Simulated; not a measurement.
Input of the run:

```yaml
crystal:
  lattice:
    - [2.0915, 1.207528088, 9.7123333333]
    - [-2.0915, 1.207528088, 9.7123333333]
    - [0.0, -2.415056176, 9.7123333333]
  atoms:
    - { symbol: Bi, position: [0.60194, 0.60194, 0.60194] }
    - { symbol: Bi, position: [0.39806, 0.39806, 0.39806] }
    - { symbol: Te, position: [0.0, 0.0, 0.0] }
    - { symbol: Se, position: [0.7884, 0.7884, 0.7884] }
    - { symbol: Se, position: [0.2116, 0.2116, 0.2116] }
hamiltonian:
  xc: r2scan
  pseudopotentials: { kind: paw_fr }
magnetization:
  noncollinear: true
  spin_orbit: true
kpoints:
  mp_grid: { grid: [5, 5, 5] }
  band_path:
    path:
      - [[0.0, 0.0, 0.0], [0.5, 0.0, 0.0], [0.5, 0.1769718581, -0.1769718581]]
      - [[0.8230281419, 0.5, 0.1769718581], [0.5, 0.5, 0.5], [0.0, 0.0, 0.0], [0.3384859291, 0.0, -0.3384859291]]
      - [[0.6615140709, 0.3384859291, 0.0], [0.5, 0.5, 0.0], [0.6615140709, 0.6615140709, 0.1769718581], [0.5, 0.5, 0.5]]
      - [[0.5, 0.0, 0.0], [0.8230281419, 0.3384859291, 0.3384859291]]
    npoints: 14
scf:
  occupations: { method: fermi_dirac, width: 0.05 }
  n_extra_bands: 12
output:
  forces: true
  stress: true
  eigenvalues: true
  fatbands: true
```

System: Bi$_{2}$TeSe$_{2}$, space group R-3m (No. 166), 5 atoms in the primitive cell.

r2SCAN, built-in PAW, spin-orbit coupling, no magnetisation, 5×5×5 k mesh, 500 eV cutoff, Fermi-Dirac smearing of 0.05 eV.

What will the band structure look like? The path is Γ–L–B1|B–Z–Γ–X|Q–F–P1–Z|L–P.

A semiconductor. The gap along this path is 0.22 eV, from the valence-band top between P1 and Z to the conduction-band bottom at Γ; the smallest direct gap, at Γ, is only slightly larger at 0.23 eV. At Γ the top valence band lies only 0.01 eV lower. The top valence band spans 1.1 eV and the lowest conduction band 2.0 eV. The direct gaps are 2.07 eV at P, 1.16 eV at L and 2.07 eV at P1.

Forces of over 1 eV/Å show positions far from the minimum, so gaps and moduli don't describe the material at rest. The PAW data sets were made with another functional. LDA, GGA and most meta-GGA functionals understate gaps. The cell is at 4 GPa in this functional. In reduced coordinates of the cell that was run, L is (0.5, 0, 0), B1 is (0.5, 0.177, −0.177), B is (0.823, 0.5, 0.177), Z is (0.5, 0.5, 0.5), X is (0.338, 0, −0.338), Q is (0.662, 0.338, 0), F is (0.5, 0.5, 0), P1 is (0.662, 0.662, 0.177) and P is (0.823, 0.338, 0.338).

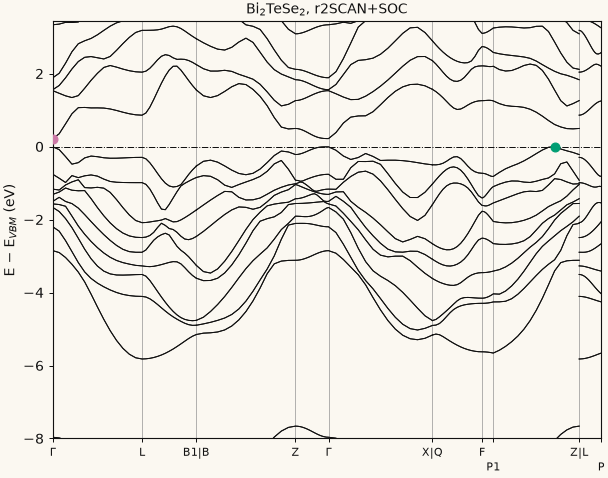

Band structure. Energies are counted from the top of the valence band.

Run time: a run of the r2SCAN band structure with spin-orbit coupling behind this (5 atoms in its input) took 8.7 min (wall time) on one thread of Intel Xeon at 2.3 GHz, with a peak memory of 2.3 GiB. Launch command: `dft run input.yaml --threads 1 --pin off --max-ram 3584MiB --backend cpu --events-out ev --progress --plain --runs-dir out`. The host was shared, so the time is rough. The program was a development build.
